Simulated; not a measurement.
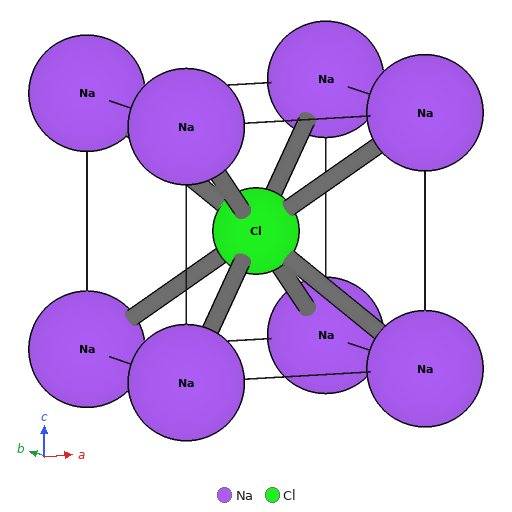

System: NaCl, space group Pm-3m (No. 221). The picture shows the conventional cell.

The given structure:
```yaml
crystal:
  lattice:
    - [2.86000, 0.00000, 0.00000]
    - [0.00000, 2.86000, 0.00000]
    - [0.00000, 0.00000, 2.86000]
  atoms:
    - { symbol: Na, position: [0.00000, 0.00000, 0.00000] }
    - { symbol: Cl, position: [0.50000, 0.50000, 0.50000] }
```

Method: periodic Kohn-Sham DFT of a crystal at fixed atoms, scaled to the stated factor times the given cell; pressure positive in compression. Level: PBEsol.

- method: frozen-core PAW
- relativity: scalar
- k mesh: 8×8×8
- occupations: Fermi–Dirac
- smearing width: 0.02 eV
- wave cutoff: 420 eV
- PAW set: soft_2

V(given) is 11.70 Å³/atom.

What does the calculation give for the pressure against V/V(given)? The V/V(given) takes the values 0.96, 0.99, 1.02, 1.06.

The pressure falls from 70.0 GPa at V/V(given) 0.96 to 46.5 GPa at 1.06.

```tsv
V/V(given)	pressure (GPa)
0.96	70.0
0.99	61.9
1.02	54.8
1.06	46.5
```

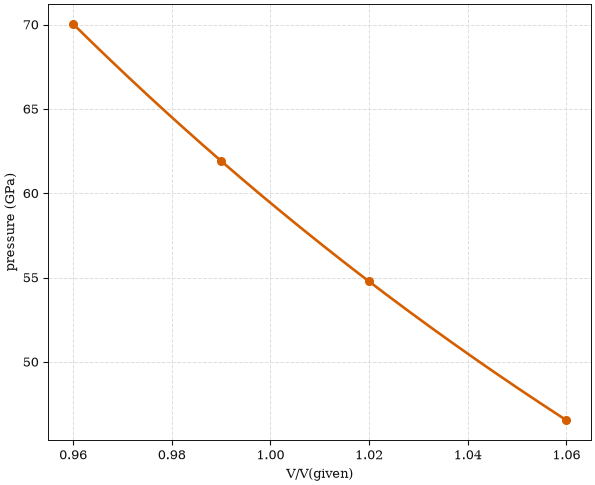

Note: PAW files made with PBE; the volumes run don't bracket the minimum of the energy, so any equilibrium value is extrapolated.

Cost: 4 timed runs behind this (inputs of 2 atoms) needed 1.7 to 1.9 s of wall time each, on one thread of Arm Neoverse V1. Launch command: `dft run input.yaml --threads 1 --pin off --max-ram 3072MiB --backend cpu --events-out ev --progress --plain --runs-dir out`. The hosts were shared, and the program was a development build.
